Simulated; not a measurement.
AlNi: phonon calculation

The run: phonon calculation of AlNi (Pm-3m, 2 atoms in the cell). Method and program: DFT PBEsol, scalar-relativistic, plane waves, PAW, no spin polarisation.

The structure derives from a Materials Project entry. It belongs to a series of runs on one base structure; here: phonon dispersion, density of states and thermodynamics.

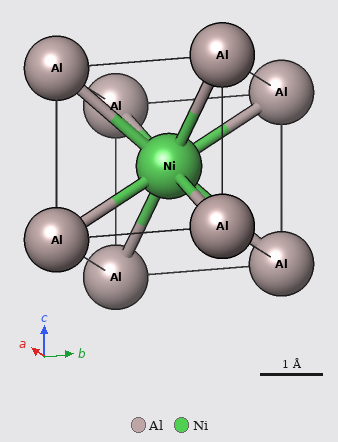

**Figure 1.** The structure as given in the input (ball-and-stick view of the cell of the calculation, seen at an oblique angle). Near neighbours in the crystal (not all of them lie inside the picture): Al has 8 Ni at 2.48 Å; Ni has 8 Al at 2.48 Å.

## Input
```yaml
crystal:
  lattice:
    - [2.0245910916, -2.0245898496, 0.0]
    - [2.0245910916, 2.0245898496, 0.0]
    - [0.0, 0.0, 2.8632259367]
  atoms:
    - { symbol: Al, position: [0.0, 0.0, 0.0] }
    - { symbol: Ni, position: [0.5, 0.5, 0.5] }
basis:
  ecutwfc: 420
kpoints:
  mp_grid: { grid: [16, 16, 16] }
hamiltonian:
  xc: pbesol
scf:
  occupations: { method: fermi_dirac, width: 0.15 }
output:
  eigenvalues: true
phonons:
  method: dfpt
  eigenvectors: true
  qmesh: [4, 4, 4]
  temperatures: { t_max: 1000, t_step: 100 }
  qpath:
    path:
      - [[0.0, 0.0, 0.0], [0.0, 0.49999868, 0.0], [0.49999868, 0.49999899, 0.0], [0.0, 0.0, 0.0], [0.49999868, 0.49999899, 0.50000264], [0.0, 0.49999868, 0.0]]
      - [[0.49999868, 0.49999899, 0.50000264], [0.49999868, 0.49999899, 0.0]]
    npoints: 8
```

Run as:
```bash
dft run input.yaml --threads 2 --pin off --max-ram 6144MiB --backend cpu --events-out ev --progress --plain --runs-dir out
```

## Output
```
Warning: crystal.lattice, of which some number shows no typed digit to judge by, misses the space group found at crystal.symmetry.tolerance 1.0e-5 by more than rounding, which is why this is a warning: the operation that it misses by the most changes a squared length by the fraction 1.23e-6, and from 1e-6 on that is taken for a strain and not for rounding. The run uses the lattice that is a stretch of the typed one, with no rotation, onto the one that keeps every operation to a double's rounding (on a very oblique basis the stretch itself rounds by more); the deck's lattice vector that moved farthest moved by 8.78e-7 Å. To run the lattice as typed, set crystal.symmetry.tolerance under 1.22e-6, the least fraction by which an operation that the lattice misses changes a squared length (the same key also sets how far an atom may lie from its image, so lowering it can lose operations that the atoms keep only within it), or set crystal.symmetry.detect: false (a key that needs symmetry detection or time reversal refuses this as the deck is read). crystal.lattice made exact, in Å and degrees: [[2.0245904706000952, -2.0245904706000952, 0.0], [2.0245904706000952, 2.0245904706000952, 0.0], [0.0, 0.0, 2.8632259367]]. Pasted over the deck's crystal.lattice, beside positions in fractional coordinates, it runs the same cell (given as lengths and angles, that cell in the form's own orientation, a rigid turn of the misfit's size from the one run here, for which a checkpoint.post_process_only pass over this run's state can be refused: where this run relaxes nothing, give such a pass this deck's own crystal.lattice, as typed; behind a relaxation, as crystal.lattice, the state's own cell, identity.cell in its checkpoint.json), and a matrix so pasted ends this notice, except on a very skew basis of the lattice, where the rounding of the pasted numbers themselves can read as a misfit: the cell is then moved again, and that move is told again. The lattice as run is in this notice's lattice.as_run_ang field (Run.prep()["deck_notices"] in Python, the deck_notice line of an events file, deck_notices of dft run --dry-run=json, or deck_notices in record.json in the deck's checkpoint.write directory).
Warning: 32 symmetry operations that the atoms keep within the bar at which the run's group was sought (crystal.symmetry.tolerance 1.0e-5, or twice it) were not taken beside the 16 unitary ones that the detection took (of a slab, those that keep its plane). If the more symmetric cell is meant, write the vectors of crystal.lattice to more decimals, or, with the positions in fractional coordinates, give it by lengths and angles (which lays the cell in the standard orientation, to which the deck's other Cartesian keys then refer), with the lengths that are meant to be equal typed equal, the angles likewise, and each angle that the symmetry fixes typed at its exact value (of a frozen-density pass: in the run whose state it reads). The detection then takes those 32 too, where the atoms keep them as a group. The lattice (crystal.lattice as typed, or as saved on a frozen-density pass laid at its state's geometry) misses each of them by more than the tolerance, the farthest off changing a squared length by the fraction 1.6e-5. The run does not impose them: its cell is that one, or, where this deck is also told that its lattice was moved onto its group, that cell laid onto the operations that were taken. If the cell is strained on purpose, what lies past the tolerance is rightly left out.
Engine: dft, x86_64-unknown-linux-gnu
Pseudopotentials: kind: paw
Pseudopotential: Al, paw, valence charge 3, recommended cutoff 420 eV (normal), Al.paw
Pseudopotential: Ni, paw, valence charge 18, recommended cutoff 420 eV (normal), Ni.paw
Functional definition: PBEsol
  exchange = pbesol_x
  correlation = pbesol_c
Crystal: 2 atoms, lattice volume = 23.473 Å³
Basis set: ecut = 420 eV, 461 PW (Γ), exchange–correlation on 40×40×40 points (8 copies of the dense FFT grid, shifted against one another)
Bands: 15, of which v1, the nominal top of the filled ones, is band 11 counted from 1 (10 counted from 0)
Symmetry: 16 space group operations
k-points: 405 of 4096
Non-local potential: Al, projectors of the file, l = 0: 2, l = 1: 2, l = 2: 1
Non-local potential: Ni, projectors of the file, l = 0: 3, l = 1: 2, l = 2: 3, l = 3: 1
PAW form: soft (Blöchl's): semilocal exchange-correlation on the pseudo side does not see the compensation charge
PAW frozen core: Al, regenerated for the run's functional, and the local potential with it (the file was generated under x = pbe(κ = 0.804, μ = 0.2195149727645171), c = pbe(β = 0.06672455060314922))
PAW frozen core: Ni, regenerated for the run's functional, and the local potential with it (the file was generated under x = pbe(κ = 0.804, μ = 0.2195149727645171), c = pbe(β = 0.06672455060314922))
PAW one-centre angular grid: Al, 110 points (default); XC on 64 Gauss nodes
PAW one-centre angular grid: Ni, 590 points (default); XC on 64 Gauss nodes
Initial density: superposition of atomic densities (neutral atoms: chi_scale 0, normalization atom), corrected by the library's trained network
Initial wavefunctions: pseudopotential atomic-orbital guess
Functional: x = pbesol(κ = 0.804, μ = 0.12345679012345678), c = pbesol(β = 0.046)
SCF iter   1: F=—  HF=-6330.902229 eV  |F-HF|=—  |Δ(HF+E_count)|=         —  Δρ=2.08e-2  dr2=6.00e-2  ethr=1.77e-3  ⟨swp⟩=4.4  Hψ=27320  notcnv=0
preconditioner: auto → none  [metal: Δε(μ)=0.023 eV  Ē_g=9.759 eV  σ=0.150 eV  W_gap=0.04  n_scr=6 (ndim 8)  ℏωp=27.6 eV  f_vac=0.000  D(μ)=0.87/eV (n_scr^D=6)  sad-step TF]
SCF iter   2: F=—  HF=-6330.895328 eV  |F-HF|=—  |Δ(HF+E_count)|=   6.90e-3  Δρ=7.60e-3  dr2=9.30e-3  ethr=2.86e-4  ⟨swp⟩=1.7  Hψ=9766  notcnv=0  defer=3
SCF iter   3: F=—  HF=-6330.894263 eV  |F-HF|=—  |Δ(HF+E_count)|=   1.07e-3  Δρ=1.19e-3  dr2=2.48e-4  ethr=4.43e-5  ⟨swp⟩=1.0  Hψ=6075  notcnv=0  defer=4
SCF iter   4: F=—  HF=-6330.894231 eV  |F-HF|=—  |Δ(HF+E_count)|=   3.15e-5  Δρ=8.50e-5  dr2=3.73e-7  ethr=1.18e-6  ⟨swp⟩=1.2  Hψ=6284  notcnv=0  defer=4
SCF iter   5: F=—  HF=-6330.894239 eV  |F-HF|=—  |Δ(HF+E_count)|=   7.54e-6  Δρ=7.00e-6  dr2=6.27e-9  ethr=1.78e-9  ⟨swp⟩=2.0  Hψ=10238  notcnv=0  defer=4
SCF iter   6: F=—  HF=-6330.894239 eV  |F-HF|=—  |Δ(HF+E_count)|=   1.56e-9  Δρ=1.47e-6  dr2=2.97e-10  ethr=2.99e-11  ⟨swp⟩=1.1  Hψ=6227  notcnv=0  defer=4
SCF iter   7: F=-6330.894239 eV  HF=-6330.894239 eV  |F-HF|=9.09e-13  |Δ(HF+E_count)|=  4.27e-11  Δρ=1.50e-7  dr2=3.10e-12  ethr=1.00e-12  ⟨swp⟩=4.2  Hψ=27502  notcnv=0
SCF 1 converged in 7 iterations: F = -6330.894239 eV  dr2 = 3.10e-12
  greatest PAW one-centre occupation: 1.001 electrons in one spin orbital (limit 2), on the Ni atom at site 1 (counted from 0), in its partial waves of l = 1
```

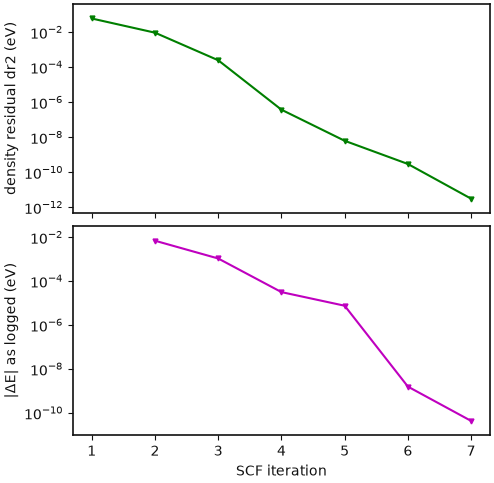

**Figure 2.** Convergence of the self-consistent field: density residual dr2 and size of the energy change against the SCF iteration. The residual falls at every step.

```
phonons: the bands overlap, so this run is a metal and interpolates without the dipole-dipole term. If the crystal is really an insulator or semiconductor, its LO-TO splitting is missing
NSCF: frozen V_eff on 405 k-points
WARN: eigensolver did not converge in 2 slots of this pass, the one above among them; of largest residual over every band (k=80): 1 band(s) unlocked (lowest unlocked band 14, counted from 0; max residual 6.95e-3 eV among the unlocked bands, 6.95e-3 eV over every band); of lowest unlocked band (k=79): band 14
NSCF: frozen V_eff on 657 k-points
DFPT response loops at q = (0, 0, 0) (fractional): preconditioner auto → Kerker (q_TF=auto, 2.678 Å⁻¹) (partly filled bands, converged f_vac=0.000); β = 1.00, the filter's whole step (`scf.mixing.beta` (0.50) is not read by the response loops under this deck's `scf.mixing.preconditioner`; to damp them name `kerker` or `kerker_dos`, under which they read `scf.mixing.beta`, and type it under 1.00, their step now; both keys bind the ground state too); Broyden in place of MSR1
NSCF: frozen V_eff on 2336 k-points
DFPT response loops at q = (0, 0, 0.25) (fractional): mixed as the last ones told, above
NSCF: frozen V_eff on 1314 k-points
DFPT response loops at q = (0, 0, -0.5) (fractional): mixed as the last ones told, above
NSCF: frozen V_eff on 4608 k-points
DFPT response loops at q = (0, 0.25, 0) (fractional): mixed as the last ones told, above
NSCF: frozen V_eff on 8192 k-points
DFPT response loops at q = (0, 0.25, 0.25) (fractional): mixed as the last ones told, above
NSCF: frozen V_eff on 4608 k-points
DFPT response loops at q = (0, 0.25, -0.5) (fractional): mixed as the last ones told, above
NSCF: frozen V_eff on 2340 k-points
DFPT response loops at q = (0, -0.5, 0) (fractional): mixed as the last ones told, above
NSCF: frozen V_eff on 4160 k-points
DFPT response loops at q = (0, -0.5, 0.25) (fractional): mixed as the last ones told, above
NSCF: frozen V_eff on 2340 k-points
DFPT response loops at q = (0, -0.5, -0.5) (fractional): mixed as the last ones told, above
NSCF: frozen V_eff on 2448 k-points
DFPT response loops at q = (0.25, 0.25, 0) (fractional): mixed as the last ones told, above
NSCF: frozen V_eff on 4352 k-points
DFPT response loops at q = (0.25, 0.25, 0.25) (fractional): mixed as the last ones told, above
NSCF: frozen V_eff on 2448 k-points
DFPT response loops at q = (0.25, 0.25, -0.5) (fractional): mixed as the last ones told, above
NSCF: frozen V_eff on 4608 k-points
DFPT response loops at q = (0.25, -0.5, 0) (fractional): mixed as the last ones told, above
NSCF: frozen V_eff on 8192 k-points
DFPT response loops at q = (0.25, -0.5, 0.25) (fractional): mixed as the last ones told, above
NSCF: frozen V_eff on 4608 k-points
DFPT response loops at q = (0.25, -0.5, -0.5) (fractional): mixed as the last ones told, above
NSCF: frozen V_eff on 1314 k-points
DFPT response loops at q = (-0.5, -0.5, 0) (fractional): mixed as the last ones told, above
NSCF: frozen V_eff on 2336 k-points
DFPT response loops at q = (-0.5, -0.5, 0.25) (fractional): mixed as the last ones told, above
NSCF: frozen V_eff on 1314 k-points
DFPT response loops at q = (-0.5, -0.5, -0.5) (fractional): mixed as the last ones told, above
SCF converged after 7 iterations
Free energy (F): -6330.894239 eV
Harris-Foulkes:  -6330.894239 eV  (|F-HF|=9.09e-13)
Internal energy: -6330.831688 eV  (E = F + TS)
E sigma→0 (E₀):  -6330.862963 eV
Entropy (-TS):   -0.062551 eV (-31.275 meV/atom)
Fermi energy:    14.194095 eV
--- Per-component energies (eV) ---
  E_band       = -332.106224
  E_kinetic    = 312.052114
  E_local      = -4420.009908  (includes V_loc(G=0)·N_el)
  E_nonlocal   = 648.622533
  E_hartree    = 1900.511689
  E_xc         = -125.895844
  E_vxc        = -141.126499  (∫ρ·V_xc dr)
  E_paw        = -2052.699979  (= ΣΔE_a)
  E_vpaw       = -532.668388  (= ΣTr[D̂ρ^β])
  E_aug_tail   = 0.000394  (compensation charges beyond the density's cutoff)
  E_ewald      = -2593.629115
  E_core_change = 0.216428  (= ΣΔE_core)
  E_smearing   = -0.062551  (= −TS)
  E_closure    = -0.000000  (closes the sum)
  Σ components = -6330.894239   (vs F -6330.894239, Δ=0.00e0)
--- Band table (eV; the first three rows and the last of 405) ---
  k-point 0: bands = ["-88.8860", "-49.4335", "-49.4335", "-49.4335", "2.8787", "10.8257", "10.8257", "12.5885", "12.5885", "12.5885", "19.7212", "19.7214", "19.7214", "22.3447", "22.3447"]
  k-point 1: bands = ["-88.8859", "-49.4345", "-49.4335", "-49.4335", "2.9517", "10.8210", "10.8433", "12.5558", "12.5558", "12.5920", "18.9237", "19.8181", "19.8181", "22.3475", "23.0705"]
  k-point 2: bands = ["-88.8857", "-49.4372", "-49.4333", "-49.4333", "3.1697", "10.7928", "10.8937", "12.4656", "12.4656", "12.6019", "17.5322", "20.1005", "20.1005", "22.3555", "24.2153"]
  k-point 404: bands = ["-88.8813", "-49.4541", "-49.4541", "-49.4541", "9.9648", "9.9648", "9.9648", "13.1624", "13.1625", "16.1012", "16.1012", "16.1012", "18.0467", "18.7302", "18.7302"]
--- Phonons (Γ-DFPT): 4 representative perturbations + reference (Σ response iterations 12) ---
  ASR residual: 3.144e-4 → 0.000e0 eV/Å²; symmetrization residual: 1.304e-6 eV/Å²
  ASR residual per site (eV/Å²): 7.05e-5 3.14e-4
  Γ frequencies (cm⁻¹): 0.00 0.00 0.00 302.03 302.03 302.03
--- Phonons (arbitrary-q DFPT): 18 irreducible q on the 4×4×4 mesh ---
  q = [0.0000, 0.0000, 0.0000] (star 1, of the zone-centre solve; hermiticity 4.20e-7, symmetrization 5.90e-13): -0.00 -0.00 0.00 302.03 302.03 302.03
  q = [0.0000, 0.0000, 0.2500] (star 2, 4 solved perturbations in 3776 linear systems a pass and spin channel, the states on 1168 of 4096 k-point pairs; hermiticity 1.25e-7, symmetrization 1.14e-13): 121.19 121.19 145.99 288.15 288.15 335.12
  q = [0.0000, 0.0000, -0.5000] (star 1, 4 solved perturbations in 2124 linear systems a pass and spin channel, the states on 657 of 4096 k-point pairs; hermiticity 1.14e-8, symmetrization 2.38e-9): 172.92 172.92 206.04 269.78 269.78 373.63
  q = [0.0000, 0.2500, 0.0000] (star 4, 4 solved perturbations in 7200 linear systems a pass and spin channel, the states on 2304 of 4096 k-point pairs; hermiticity 1.85e-7, symmetrization 1.89e-13): 121.19 121.19 145.99 288.15 288.15 335.12
  q = [0.0000, 0.2500, 0.2500] (star 8, 4 solved perturbations in 12800 linear systems a pass and spin channel, the states on 4096 of 4096 k-point pairs; hermiticity 1.99e-7, symmetrization 6.96e-13): 80.70 156.06 177.04 277.99 325.37 331.43
  q = [0.0000, 0.2500, -0.5000] (star 4, 4 solved perturbations in 7200 linear systems a pass and spin channel, the states on 2304 of 4096 k-point pairs; hermiticity 2.22e-7, symmetrization 1.38e-7): 138.60 161.23 186.06 266.00 324.04 368.37
  q = [0.0000, -0.5000, 0.0000] (star 2, 4 solved perturbations in 3798 linear systems a pass and spin channel, the states on 1170 of 4096 k-point pairs; hermiticity 1.03e-7, symmetrization 6.26e-8): 172.92 172.92 206.04 269.78 269.79 373.64
  q = [0.0000, -0.5000, 0.2500] (star 4, 4 solved perturbations in 6752 linear systems a pass and spin channel, the states on 2080 of 4096 k-point pairs; hermiticity 1.95e-7, symmetrization 4.62e-8): 138.60 161.23 186.06 266.00 324.04 368.38
  q = [0.0000, -0.5000, -0.5000] (star 2, 4 solved perturbations in 3798 linear systems a pass and spin channel, the states on 1170 of 4096 k-point pairs; hermiticity 3.61e-8, symmetrization 1.13e-11): 129.93 129.93 196.61 262.42 359.35 359.35
  q = [0.2500, 0.2500, 0.0000] (star 4, 6 solved perturbations on 1224 of 4096 k-point pairs; hermiticity 2.31e-7, symmetrization 7.36e-13): 80.71 156.06 177.04 278.00 325.37 331.43
  q = [0.2500, 0.2500, 0.2500] (star 8, 6 solved perturbations on 2176 of 4096 k-point pairs; hermiticity 9.71e-8, symmetrization 1.52e-13): 119.88 119.88 181.02 320.71 320.71 324.79
  q = [0.2500, 0.2500, -0.5000] (star 4, 6 solved perturbations on 1224 of 4096 k-point pairs; hermiticity 2.74e-7, symmetrization 1.57e-7): 149.65 149.94 152.24 308.06 320.65 361.30
  q = [0.2500, -0.5000, 0.0000] (star 4, 4 solved perturbations in 7200 linear systems a pass and spin channel, the states on 2304 of 4096 k-point pairs; hermiticity 1.73e-7, symmetrization 3.06e-10): 138.60 161.24 186.06 266.00 324.04 368.38
  q = [0.2500, -0.5000, 0.2500] (star 8, 4 solved perturbations in 12800 linear systems a pass and spin channel, the states on 4096 of 4096 k-point pairs; hermiticity 1.65e-7, symmetrization 5.44e-8): 149.65 149.93 152.25 308.06 320.64 361.31
  q = [0.2500, -0.5000, -0.5000] (star 4, 4 solved perturbations in 7200 linear systems a pass and spin channel, the states on 2304 of 4096 k-point pairs; hermiticity 1.60e-7, symmetrization 6.89e-8): 148.04 148.04 164.53 304.08 352.40 352.40
  q = [-0.5000, -0.5000, 0.0000] (star 1, 4 solved perturbations in 2124 linear systems a pass and spin channel, the states on 657 of 4096 k-point pairs; hermiticity 3.32e-7, symmetrization 5.60e-12): 129.94 129.94 196.61 262.42 359.35 359.35
  q = [-0.5000, -0.5000, 0.2500] (star 2, 4 solved perturbations in 3776 linear systems a pass and spin channel, the states on 1168 of 4096 k-point pairs; hermiticity 1.07e-7, symmetrization 2.14e-8): 148.04 148.04 164.53 304.08 352.40 352.40
  q = [-0.5000, -0.5000, -0.5000] (star 1, 4 solved perturbations in 2124 linear systems a pass and spin channel, the states on 657 of 4096 k-point pairs; hermiticity 4.38e-9, symmetrization 1.59e-9): 170.06 170.06 170.06 342.43 342.43 342.43
  sum rule: each row above includes the acoustic sum rule's correction from the zone centre's row sums; it moved no ω² by more than (1.21 cm⁻¹)²
  mesh force constants: q→R imaginary residual 1.73e-18; ASR residual 3.144e-4 → 0.000e0 eV/Å²; symmetrization residual 3.553e-15 eV/Å²
  interpolated dispersion: 50 rows × 6 modes
  density of states and harmonic sums: on the 24×24×24 q-mesh, interpolated from the force constants of a 4×4×4 supercell (no non-analytic term)
  largest difference from the sums on the solved wave vectors: F 1.11e-2 eV, S 1.51e-5 and C_V 4.02e-6 eV/K
  zero-point energy: 0.086985 eV/cell   skipped modes (ω ≤ 0): 3   left out of the sums: 3.62e-5 of the cell's modes: C_V's classical limit lies that fraction below 3 k_B per atom; for a crystal, a wire or a layer, F and S can be off by more, and a phonons.interpolated_qmesh denser along its periods is the remedy for the sampling
```

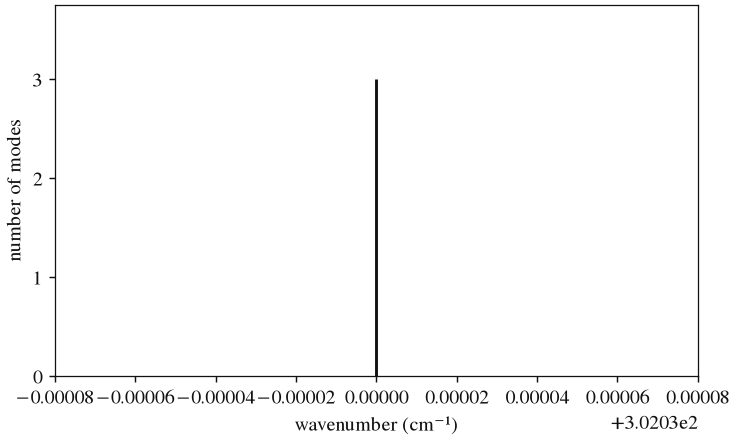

**Figure 3.** Optical phonons at the zone centre (no LO–TO term); neighbouring modes closer than 3 cm⁻¹ are counted in one stick. 3 modes from 302 to 302 cm⁻¹, none imaginary.

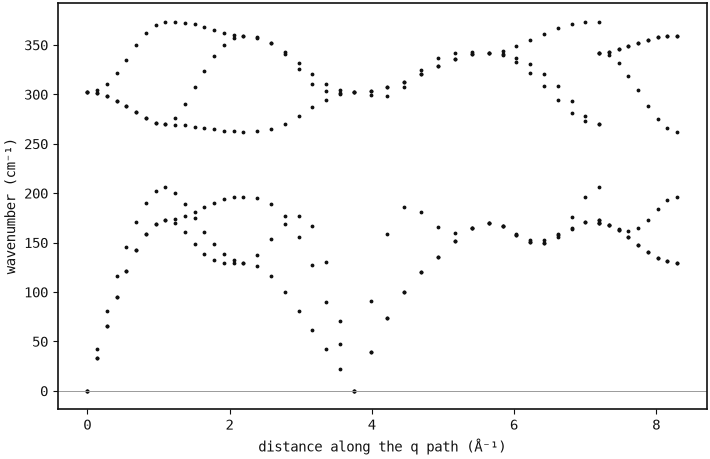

**Figure 4.** Phonon frequencies along the path of the input (imaginary ones negative). The highest is 374 cm⁻¹; no branch is clearly imaginary on this path.

## Results in brief

```csv
quantity,value
outcome,converged
space group (tolerance 0.01 Å),Pm-3m (221)
electrons treated,21
free energy,−6330.8942 eV
Fermi energy,14.194 eV
gap on the k-point mesh,none (metallic)
hardware,"2 threads of AMD EPYC (Zen 3), 32 GiB of memory available, shared host"
wall time,24 min (CPU time 47 min)
peak memory,3.7 GiB
```

Results are sensitive to the k-point mesh. Warnings of the run: the eigensolver left some states unconverged; near-symmetries of the structure were not used; the structure was made exactly symmetric. The run has no spin polarisation, so a magnetic state may lie lower.
